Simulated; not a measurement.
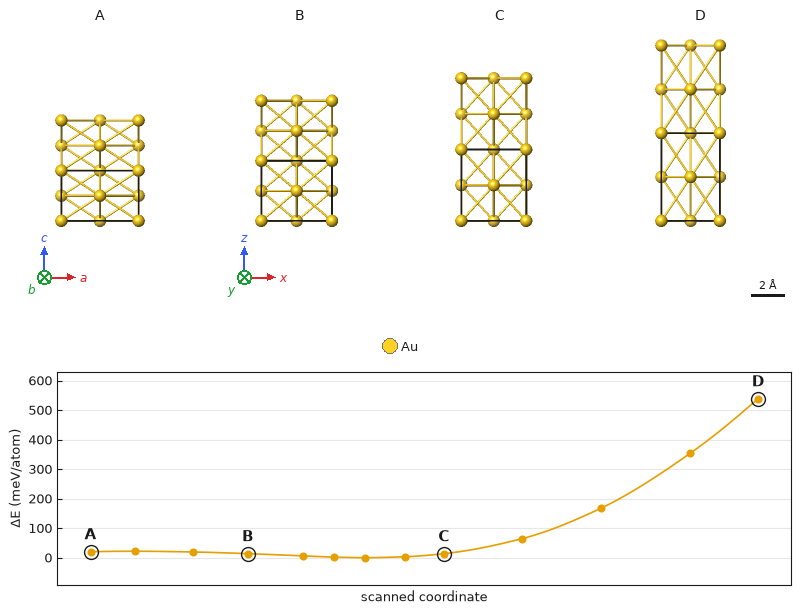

A scan of a crystal of Au (Fm-3m) along one coordinate. x, y and z are the Cartesian axes of the input. A ball-and-stick model of the conventional cell (4 times the calculation's cell), repeated 1 × 2 × 2 with one cell outlined, seen along the b axis. Lengths and directions refer to the drawn axes.

Level of theory: DFT PBE, scalar-relativistic, plane waves, PAW. Settings: plane-wave cutoff 420 eV; k-point mesh 22 × 22 × 22; occupations gaussian; smearing width 0.15 eV; no spin polarisation. Energies (free energies at the smearing named) are counted from the cell as listed in its source, which wasn't relaxed.

**Which coordinate changes from frame to frame?**

The ratio of the cell's length along z to its lengths across, counted as 1 for the reference, is changed at fixed volume (a tetragonal or Bain path), with the atoms kept at their fractional coordinates. In the frames the relative ratio is 0.65 (A), 0.85 (B), 1.10 (C), 1.50 (D). Of the computed points the lowest is at the relative ratio 1.00, 0 meV/atom. The end points stand at 20 meV/atom (0.65) and 538 meV/atom (1.50). The unrelaxed reference is under a pressure of 7.9 GPa. The distortion takes the space group from Fm-3m to I4/mmm, except for Im-3m at 0.707. At the relative ratio 1.50 the cell of the drawing goes a 4.091 → 3.574 Å, b 4.091 → 3.574 Å, c 4.091 → 5.361 Å.

Time and hardware: 12 of the runs behind this (PBE single point) took 5.2 to 15 s of wall time each (median 11 s), on one thread of Arm Neoverse V1. Launch command: `dft run input.yaml --threads 1 --pin off --max-ram 2560MiB --backend cpu --events-out ev --progress --plain --runs-dir out`. The hosts were shared, so the times are rough. The program was a development build.
